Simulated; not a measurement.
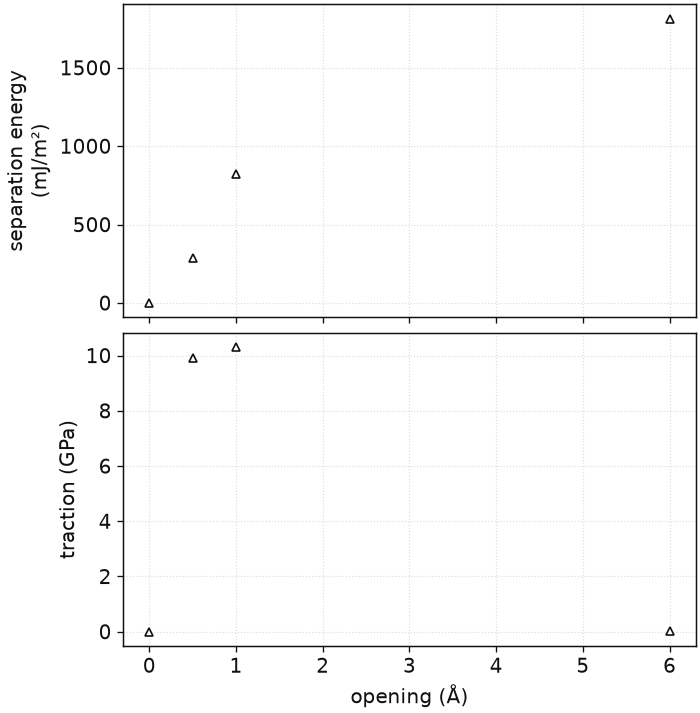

Plotted: separation energy and traction against opening for InSb, space group F-43m (No. 216).

Starting cell:
```xyz
8
Lattice="-3.3174 -3.3174 0.0000 3.3174 -3.3174 0.0000 0.0000 0.0000 13.2697" Properties=species:S:1:pos:R:3 pbc="T T T"
In    0.0000   -3.3174    0.8294
In    0.0000    0.0000    4.1468
In    0.0000   -3.3174    7.4642
In    0.0000    0.0000   10.7816
Sb   -1.6587   -1.6587    2.4881
Sb    1.6587   -1.6587    5.8055
Sb   -1.6587   -1.6587    9.1229
Sb    1.6587   -1.6587   12.4403
```

Computed with an electronic-structure code: rigid opening of a crystal across a plane by lengthening cell vector c along the normal, one cut a cell, unrelaxed, by plane-wave density functional theory with PAW datasets, free energies less that of the undisturbed cell; scalar-relativistic. Level: PBE, no spin polarisation.

- wave cutoff: 420 eV
- k mesh: 13×13×5
- occupations: Gaussian
- smearing width: 0.15 eV
- k shift: (0, 0, 0) (mesh steps)
- start: relaxed
- height of the cut: 0 (fraction of cell vector c)

The points at opening 2.0 Å and 3.0 Å are left out of the plot. What values does the calculation give there?

```json
{"opening (Å)": "2.0", "separation energy (mJ/m²)": "1527.3", "traction (GPa)": "3.96"}
{"opening (Å)": "3.0", "separation energy (mJ/m²)": "1745.9", "traction (GPa)": "0.99"}
```

Run times: 6 of the runs behind this (PBE single point; inputs of 8 atoms) took 1.8 to 3.5 min of wall time each (median 2.6 min), on 2 threads of Arm Neoverse V2. Launch command: `dft run input.yaml --threads 2 --pin off --max-ram 5120MiB --backend cpu --events-out ev --progress --plain --runs-dir out`. The hosts were shared, so the times are rough. The program was a development build.
